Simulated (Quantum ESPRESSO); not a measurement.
## Energy of Cd along an even scaling of the cell

System: Cd (R-3m, 1 atom in the cell).
Method: Kohn-Sham DFT of a periodic cell, PBE, SSSP 1.3 efficiency PBE, no spin polarisation (Quantum ESPRESSO 7.5).

The 7 runs differ only in the geometry, by an even scaling of the cell at fixed fractional positions. The structure derives from a Materials Project entry.

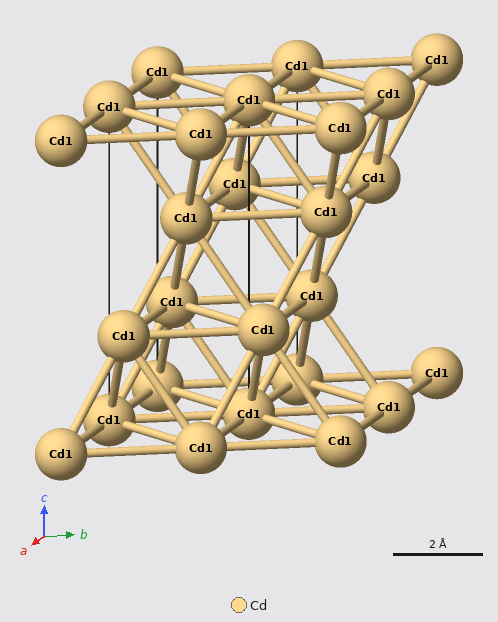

Figure 1. The structure of run 4 (ball-and-stick view of the cell 3 times as large as that of the calculation, set on its symmetry axes, repeated 2 × 2 × 1, seen slightly off an axis; atoms are numbered from 1 in the order of the input).

**Input of run 4**
```
&CONTROL
  calculation = 'scf'
  prefix = 'pwscf'
  outdir = './tmp'
  pseudo_dir = './pseudo'
  tprnfor = .true.
  tstress = .true.
  disk_io = 'nowf'
/
&SYSTEM
  ibrav = 0
  nat = 1
  ntyp = 1
  ecutwfc = 60
  ecutrho = 480
  nbnd = 12
  occupations = 'smearing'
  smearing = 'fd'
  degauss = 0.00367493
/
&ELECTRONS
  conv_thr = 2d-10
  electron_maxstep = 120
  mixing_beta = 0.5
/
ATOMIC_SPECIES
Cd   112.4140 Cd.pbe-dn-rrkjus_psl.0.3.1.UPF
CELL_PARAMETERS angstrom
   1.6080291515    0.9283960635    2.4492874100
  -1.6080291515    0.9283960635    2.4492874100
   0.0000000000   -1.8567921270    2.4492874100
ATOMIC_POSITIONS crystal
Cd     0.0000000000    0.0000000000    0.0000000000
K_POINTS automatic
10 10 10 0 0 0
```

Command:
```bash
OMP_NUM_THREADS=1 pw.x -in pw.in > pw.out
```

Run 3 differs from it as follows:
```diff
-   1.6080291515    0.9283960635    2.4492874100
-  -1.6080291515    0.9283960635    2.4492874100
-   0.0000000000   -1.8567921270    2.4492874100
+   1.5972366844    0.9221650297    2.4328487442
+  -1.5972366844    0.9221650297    2.4328487442
+   0.0000000000   -1.8443300594    2.4328487442
```

**Results, with one run withheld**

```tsv
run	volume per atom (Å³)	free energy per atom, from the lowest run given (meV)	pressure (GPa)
1	20.623	37.31	5.81
2	21.062	23.08	4.35
3	21.500	?	?
4	21.939	5.56	1.90
5	22.378	1.47	0.89
6	22.817	0.00	0.00
7	23.255	0.86	−0.79
```

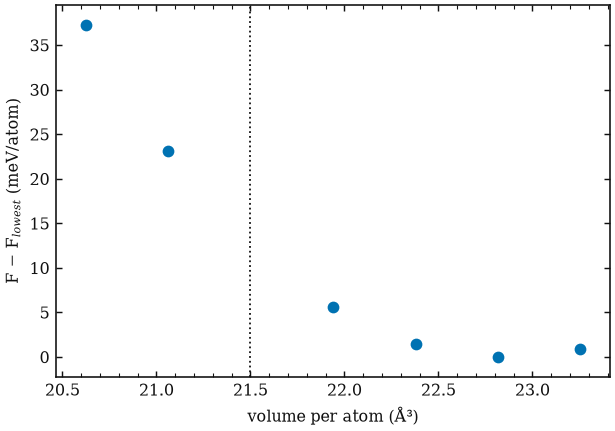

Figure 2. Free energy per atom of the runs given; the dotted line marks run 3.

What should run 3 give?

A cubic polynomial in V^(−2/3) (the Birch–Murnaghan form), fitted to the 6 runs given, misses them by at most 0.01 meV per atom. With x = V^(−2/3) − 0.12744 Å⁻², it reads F = 5.0576 + 3096.1 x + 4.8034e+05 x² + 2.4412e+06 x³ (meV per atom). At run 3 it gives 12.65 meV per atom, and the run itself gives 12.65. The slope of the fit gives a pressure −dF/dV of 3.17 GPa there, and the run prints 3.05 GPa. The two needn't agree exactly: the fit is approximate, and the printed stress carries an error of its own. The fit has its minimum at 22.865 Å³ per atom, where V d²F/dV² gives 43.8 GPa. Cell shape and fractional positions are held, so this is the stiffness under even scaling; the relaxed bulk modulus wasn't computed.

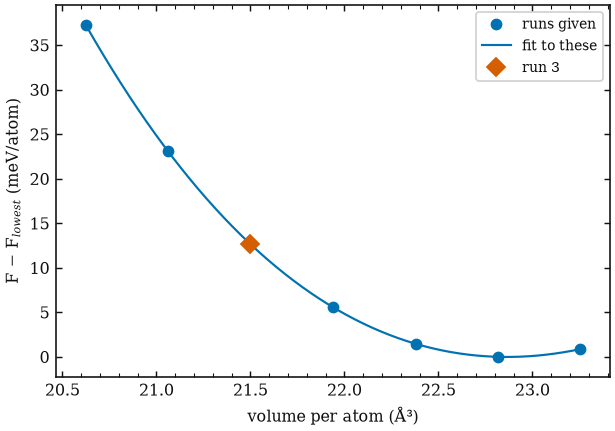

Figure 3. The fit and the withheld run.

**Some lines of the output (run 3)**
```
[...]
     unit-cell volume          =     145.0911 (a.u.)^3
     number of k points=   116  Fermi-Dirac smearing, width (Ry)=  0.0037
     total energy              =    -122.24123267 Ry
     total energy              =    -122.24595551 Ry
     total energy              =    -122.24620224 Ry
     total energy              =    -122.24622118 Ry
     total energy              =    -122.24622700 Ry
     total energy              =    -122.24622718 Ry
     the Fermi energy is    11.2627 ev
!    total energy              =    -122.24622718 Ry
     The total energy is F=E-TS. E is the sum of the following terms:
     Computing stress (Cartesian axis) and pressure
          total   stress  (Ry/bohr**3)                   (kbar)     P=       30.52
```

Cost: 7 timed runs behind this (PBE single point) needed 27 to 28 s of wall time each (median 27 s), on one thread of Arm Neoverse V1. The hosts were shared with other jobs.
